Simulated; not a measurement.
Input file:

```
crystal:
  lattice:
    - [2.8811395903, 0.0, 0.0]
    - [-1.4405697951, 4.6631654736, 0.0]
    - [0.0, 0.0, 28.1980641635]
  atoms:
    - { symbol: Re, position: [0.3894656739, 0.7786446455, 0.2706480155] }
    - { symbol: B, position: [0.7213232149, 0.4429897312, 0.2695567724] }
    - { symbol: Re, position: [0.09820584, 0.1969799189, 0.3086984793] }
    - { symbol: Re, position: [0.8330343379, 0.6658549873, 0.3477883317] }
    - { symbol: Re, position: [0.5532907715, 0.1068518804, 0.3909076643] }
    - { symbol: B, position: [0.2360936794, 0.4719598281, 0.3993509582] }
    - { symbol: Re, position: [0.8608345366, 0.721276993, 0.4437692798] }
    - { symbol: Re, position: [0.1211638403, 0.2421650196, 0.4736041042] }
    - { symbol: Re, position: [0.4302220323, 0.8602605306, 0.5268957573] }
    - { symbol: B, position: [0.7478198612, 0.4955678941, 0.5185220444] }
    - { symbol: Re, position: [0.1516381876, 0.3033496596, 0.5684594662] }
    - { symbol: Re, position: [0.8813046882, 0.7627985886, 0.6086414758] }
    - { symbol: Re, position: [0.5997204184, 0.1995857524, 0.649915302] }
    - { symbol: B, position: [0.2849908297, 0.5701108851, 0.6582659889] }
    - { symbol: Re, position: [0.914254718, 0.8287585872, 0.7041650897] }
    - { symbol: Re, position: [0.1766373699, 0.3528450985, 0.7267587571] }
basis:
  ecutwfc: 420
kpoints:
  mp_grid: { grid: [13, 8, 1] }
  band_path:
    path: [[0.5, 0, 0], [0, 0, 0], [0, 0.5, 0], [0.5, 0.5, 0], [0, 0, 0]]
    npoints: 12
hamiltonian:
  xc: pbesol
scf:
  occupations: { method: gaussian, width: 0.1 }
  n_extra_bands: 38
output:
  forces: true
  eigenvalues: true
  populations: true
  fatbands: true
  write_density: true
  write_potential: true
  elf: true
  volumetric_format: npy
efield:
  axis: 3
  dipole_correction: true
  ramp_width: 0.04
```

Run with:

```sh
dft run input.yaml --threads 4 --pin off --max-ram 10240MiB --backend cpu --events-out ev --progress --plain --runs-dir out
```

Computed without spin polarisation.

Theory: DFT PBEsol, scalar-relativistic, plane waves, PAW.

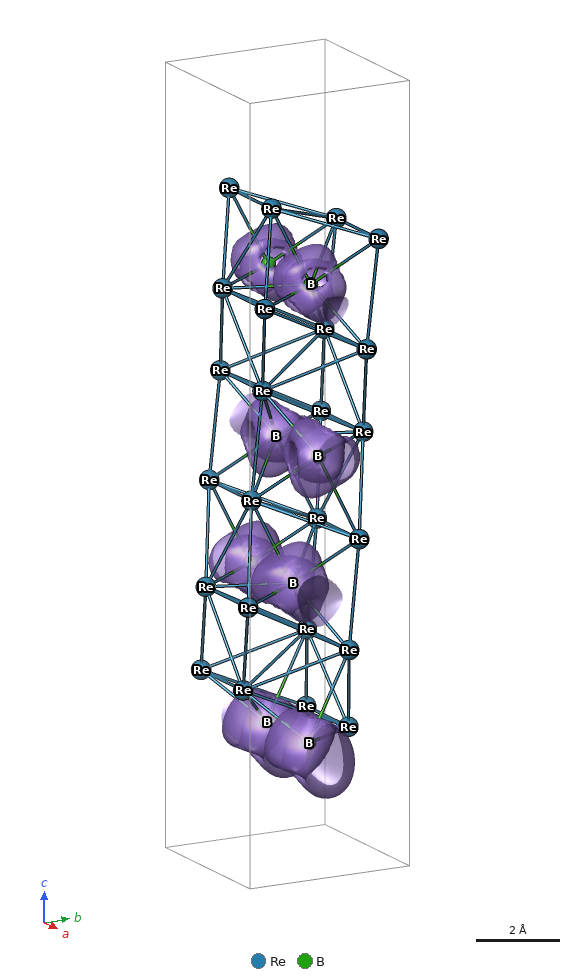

Re₃B (slab). Isosurface of the ELF at 0.6 (purple), seen slightly off an axis. Core shells and regions of very low density are left out. Sticks mark near contacts.

Core electrons are frozen (PAW), and the valence fields are smoothed inside the atomic spheres.

Identify the bonds, lone pairs and shells in this picture.

At this value the surface marks out four regions wrapped around B (the valence shell of each), counted in one cell of 16 atoms. Counts are for one cell; the picture repeats the cell along the surface. Profiles from the grid: Re–B (2.13 Å): the ELF peaks at about 0.70 in the valence shell of B, 0.7 Å from its nucleus, and is about 0.35 at the midpoint. Re–Re (2.53 Å): the ELF reaches about 0.50 near the midpoint.

Does the calculation give a band gap?

It has no gap at the Fermi level in this calculation.

The PBEsol single point behind this (16 atoms in its input) needed 3.1 min (wall time) on 4 threads of Intel Xeon Platinum 8488C (Sapphire Rapids), with a peak memory of 3 GiB. The host was shared with other jobs. The program was a development build.
